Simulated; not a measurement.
LaNi2As2. A set of calculations on one system.

Space group I4/mmm; the calculation finds a residual pressure of about 2 GPa at this fixed cell; computed without spin polarisation. The cell comes from a database of computed structures, not from a measurement.

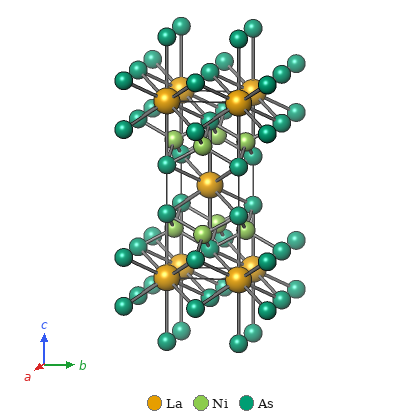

The conventional cell.

Input

```
crystal:
  lattice:
    - [4.1106752304, 0.0, 0.0]
    - [0.0, 4.1106752304, 0.0]
    - [-2.0553376152, -2.0553376152, 5.0182108307]
  atoms:
    - { symbol: La, position: [0.0, 0.0, 0.0] }
    - { symbol: Ni, position: [0.75, 0.25, 0.5] }
    - { symbol: Ni, position: [0.25, 0.75, 0.5] }
    - { symbol: As, position: [0.63816086, 0.63816086, 0.27632172] }
    - { symbol: As, position: [0.36183914, 0.36183914, 0.72367828] }
basis:
  ecutwfc: 500
  fft_grid_basis: typed
kpoints:
  mp_grid: { grid: [10, 10, 10] }
hamiltonian:
  xc: r2scan
scf:
  occupations: { method: gaussian, width: 0.05 }
output:
  forces: true
  stress: true
  eigenvalues: true
  bader: true
  write_density: true
  volumetric_format: npy
  elf: true
```

Command:

```sh
dft run input.yaml --threads 2 --pin off --max-ram 4096MiB --backend cpu --events-out ev --progress --plain --runs-dir out
```

The picture shows the conventional cell (a = 4.11 Å, b = 4.11 Å, c = 10.04 Å, α = 90.00°, β = 90.00°, γ = 90.00°).

These are results of DFT r2SCAN, scalar-relativistic, plane waves, PAW, not measurements.

Core electrons are frozen (PAW), so the maps are meaningful between the atoms, not at the nuclei.

## 1. Bonding charge

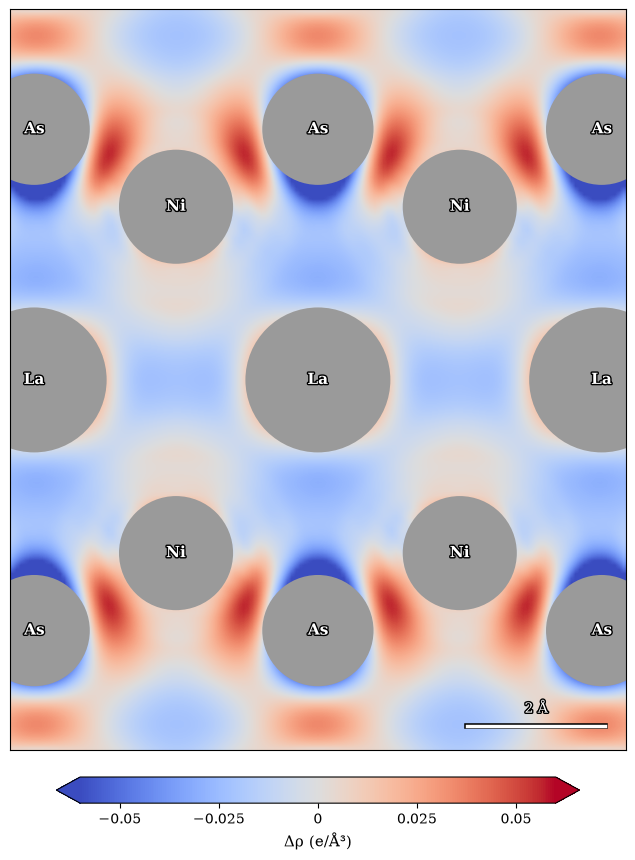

Bonding charge density, ρ(crystal) − Σ ρ(neutral atoms): a map on the (100) plane of the conventional cell, with grey discs over the atomic cores. Cores are masked to 1.0 Å (La), 0.8 Å (Ni) and 0.8 Å (As).

> Where does charge go when the atoms form this crystal?

As–Ni (2.34 Å): Δρ is +0.05 e/Å³ at the midpoint.
- As–As (2.77 Å): Δρ is +0.03 e/Å³ at the midpoint.
- Ni–Ni (2.91 Å): Δρ is about zero at the midpoint (this contact isn't in the plane drawn).
- As–La (3.22 Å): Δρ is about zero at the midpoint, so little or no bond charge builds up halfway (this contact isn't in the plane drawn).
- Over the whole cell, outside the masked cores, the largest gain, 0.06 e/Å³, lies 1.1 Å from an arsenic nucleus and 1.3 Å from a nickel one, and the largest loss lies at the edge of the masked core of As.
- The rearranged charge, half the integral of |Δρ|, is about 0.15 e an atom.
- Bader charges: La +1.53, Ni −0.08 and As −0.68 e.

## 2. One group of states

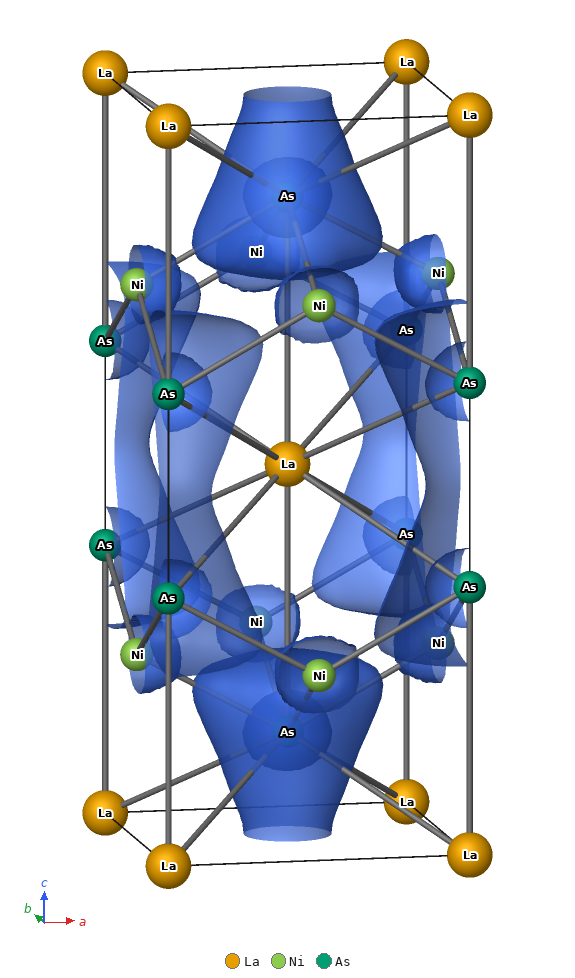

Density of the Kohn–Sham states from −6.8 to −4.5 eV about the Fermi level (the lower third of the occupied valence band), scaled to one electron a cell: blue surface at 0.02 1/Å³, in the conventional cell seen slightly off an axis.

> Which atoms and orbitals make up these states?

Löwdin projections on the PAW files' atomic orbitals give As 4p (60 %), Ni 3d (15 %) and Ni 4s (10 %).
In space (atomic cells sized by Bader volumes) the density divides as As about 55 %, Ni about 35 % and La about 10 %.

## 3. Change of volume

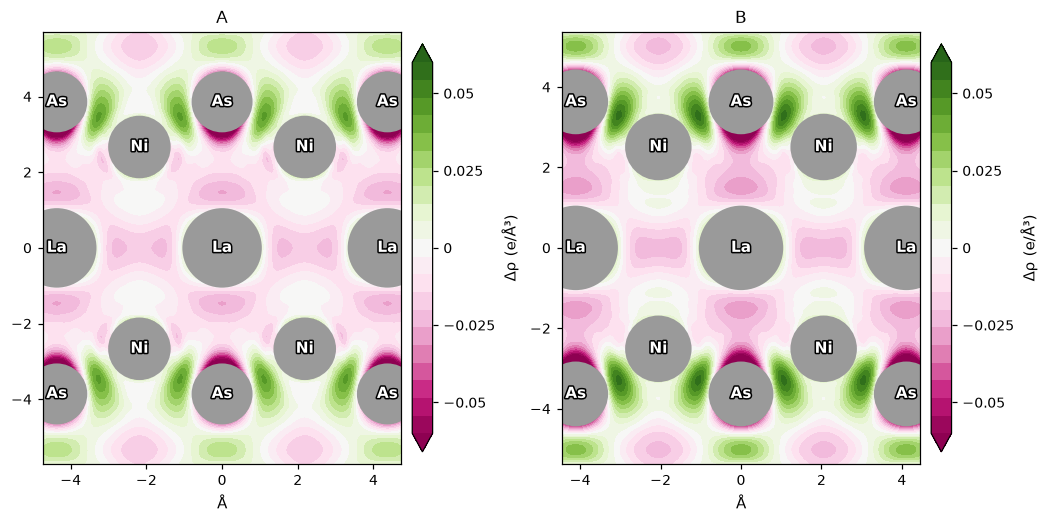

LaNi2As2: deformation density on the (010) plane of the conventional cell at two volumes, with the same fractional coordinates and one colour scale. Grey discs cover the cores.

> How do the two volumes compare, and how does the bonding charge respond?

A is the larger cell: A has 120 % of the volume of B.
From B to A, As–Ni goes from 2.34 to 2.49 Å, and Δρ at its midpoint from +0.05 to +0.04 e/Å³.
From B to A, As–As goes from 2.77 to 2.95 Å, and Δρ at its midpoint from +0.03 to +0.02 e/Å³.
The pressure is 2 GPa in B and −14 GPa in A.
Bader charges in B: La +1.53, Ni −0.08 and As −0.68 e; in A: La +1.64, Ni −0.03 and As −0.79 e.
The rearranged charge is 0.15 e an atom in B and 0.16 e in A.
The scaled cell isn't relaxed: forces reach 0.7 eV/Å.

## 4. Putting it together

Charge passes from La (Pauling electronegativity 1.10, the largest loss an atom) to As (2.18, the largest gain), the direction that the scale predicts; the Bader charges fall short of whole formal charges, as they usually do. The two pressures give a mean stiffness −ΔP/Δln V of about 88 GPa over this range, with the atoms held at their fractional positions.

Run times: 56 s (base cell), 35 s (state densities) and 61 s (scaled cell), on 2 threads of Arm Neoverse V1, with other jobs on the host.
